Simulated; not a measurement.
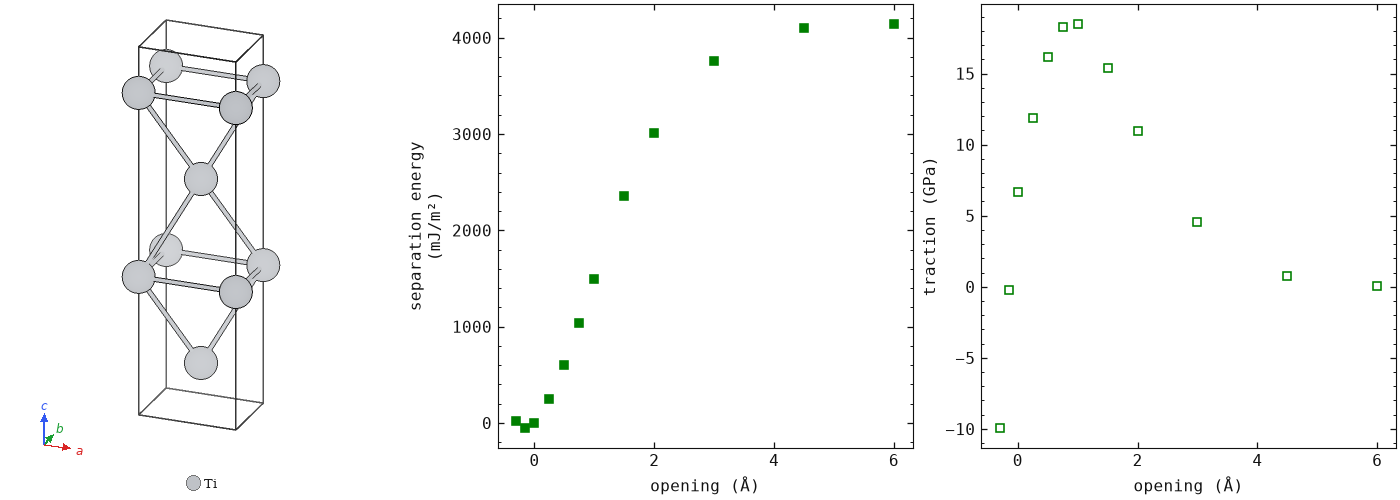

Figure. Separation energy and traction against opening for Ti, space group Im-3m (No. 229). The cell is drawn beside the plot.

The energy levels off at about 4140 mJ/m², the work of separating the two rigid halves, or 2070 mJ/m² for each new face on average. The energy falls towards negative values, so the start isn't a stationary minimum along this path. The separation energy is 20.8 mJ/m² at opening −0.30 Å and 4137.2 mJ/m² at 6.00 Å; the lowest computed point is at opening −0.15 Å (−52.1 mJ/m²). The traction goes from −9.93 GPa at opening −0.30 Å to 0.05 GPa at 6.00 Å, not monotonically, with a high of 18.45 GPa at 1.00 Å. The greatest sampled traction is 18.4 GPa.

Calculation: rigid opening of a crystal across a plane by lengthening cell vector c along the normal, one cut a cell, unrelaxed, by plane-wave density functional theory with PAW datasets, free energies less that of the undisturbed cell; scalar-relativistic. Level: PBEsol, no spin polarisation.

wave cutoff 420 eV; k mesh 17×17×5; occupations Gaussian; smearing width 0.15 eV; k shift (0, 0, 0) (mesh steps); start as given; height of the cut 0 (fraction of cell vector c).

Starting cell:
```yaml
crystal:
  lattice:
    - [-1.64100, 1.64100, -1.64100]
    - [-1.64100, -1.64100, 1.64100]
    - [0.00000, 6.56400, 6.56400]
  atoms:
    - { symbol: Ti, position: [0.00000, 0.00000, 0.87500] }
    - { symbol: Ti, position: [0.50000, 0.50000, 0.12500] }
    - { symbol: Ti, position: [0.00000, 0.00000, 0.37500] }
    - { symbol: Ti, position: [0.50000, 0.50000, 0.62500] }
```

Caveats: reference crystal is not relaxed.

Run times: 12 of the runs behind this (PBEsol single point; inputs of 4 atoms) took 11 to 25 s of wall time each (median 15 s), on 2 threads of Arm Neoverse V1. Launch command: `dft run input.yaml --threads 2 --pin off --max-ram 5120MiB --backend cpu --events-out ev --progress --plain --runs-dir out`. The hosts were shared, so the times are rough. The program was a development build.
